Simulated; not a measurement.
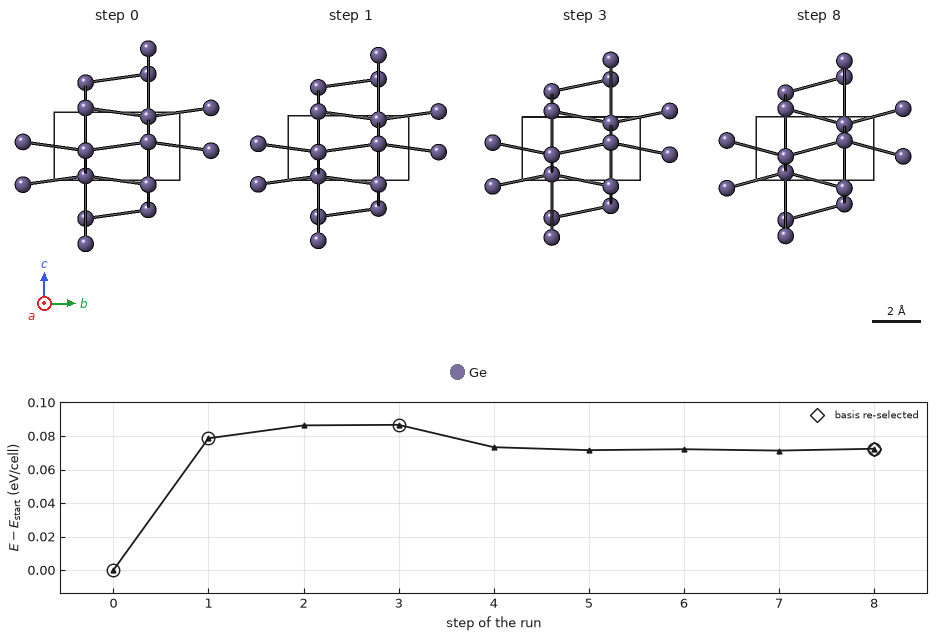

Frames of a relaxation of a crystal of Ge (set up in Imma), marked on the history of the run. The picture is a ball-and-stick view of the conventional cell (2 times the calculation's cell), seen along the a axis. Lengths and directions refer to the drawn axes.

The run lets cell and atoms move.

Theory: Kohn-Sham DFT of a periodic cell, PBEsol, built-in PAW.

The input:
```yaml
crystal:
  lattice:
    - [-2.495898, 2.650863, 1.436947]
    - [2.495898, -2.650863, 1.436947]
    - [2.495898, 2.650863, -1.436947]
  atoms:
    - { symbol: Ge, position: [0.314057, 0.064057, 0.25] }
    - { symbol: Ge, position: [0.685943, 0.935943, 0.75] }
hamiltonian:
  xc: pbesol
  pseudopotentials: { kind: paw }
kpoints:
  mp_grid: { grid: [11, 11, 11] }
scf:
  occupations: { method: fermi_dirac, width: 0.05 }
output:
  forces: true
  stress: true
  eigenvalues: true
relax:
  f_tol: 0.01
  max_steps: 40
  cell: { stress_tol: 0.05, p_target: 10.0 }
```

Command:
```bash
dft run input.yaml --threads 2 --pin off --max-ram 5632MiB --backend cpu --events-out ev --progress --plain --runs-dir out
```

What happens along the run?

Answer. The energy rises by 72.4 meV per cell of the calculation in 7 accepted moves (8 points after the start). With the target pressure of 10 GPa, the enthalpy E + pV changes by −0.228 eV per cell of the calculation. Largest force component: 0.059 eV/Å at the start, under 0.0001 eV/Å at the end. The pressure goes from −2.49 to 10.00 GPa. The SCF was repeated once at an unchanged geometry on a basis and grid sized afresh for the cell, which shifted the energy by 1.1 meV per cell of the calculation at most. The largest moves relative to the cell, 0.16 Å, are those of Ge atoms. The volume changes by −12.7 %, with a 4.992 → 4.970 Å (−0.4 %), b 5.302 → 4.969 Å (−6.3 %), c 2.874 → 2.690 Å (−6.4 %). Some distances before and after: Ge–Ge 2.874 → 2.690 Å, Ge–Ge 2.715 → 2.574 Å, Ge–Ge 2.676 → 2.574 Å. Bond angles that change, for instance: Ge–Ge–Ge 133.6° → 149.7°, Ge–Ge–Ge 164.2° → 149.7°, Ge–Ge–Ge 113.2° → 105.1°. The space group (tolerance 0.01 Å) goes from Imma (No. 74) to I4_1/amd (No. 141). Energy changes below include the shifts from bases selected anew. From step 0 to 1: volume −12.2 %, energy +78.6 meV per cell of the calculation. From step 1 to 3: Ge atoms move most (0.09 Å), volume −1.0 %, energy +8.0 meV per cell of the calculation. From step 3 to 8: Ge atoms move most (0.08 Å), volume +0.5 %, energy −14.3 meV per cell of the calculation.

```tsv
step	E − E(0), meV/atom	largest force component, eV/Å	pressure, GPa	volume, Å³/atom	note
0	0.00	0.0589	-2.49	19.014	
1	39.32	0.0437	9.50	16.695	
2	43.17	0.0604	10.18	16.600	
3	43.33	0.0774	10.59	16.530	
4	36.66	0.0377	10.03	16.605	
5	35.77	0.0077	10.00	16.606	
6	36.06	0.0010	10.04	16.601	
7	35.65	0.0001	9.99	16.607	
8	36.20	0.0001	10.00	16.607	same geometry, new basis
```

Time and hardware: the PBEsol cell relaxation behind this (2 atoms in its input) took 30 s on 2 threads of Arm Neoverse V2, with a peak memory of 0.42 GiB. The host was shared, and the program was a development build.
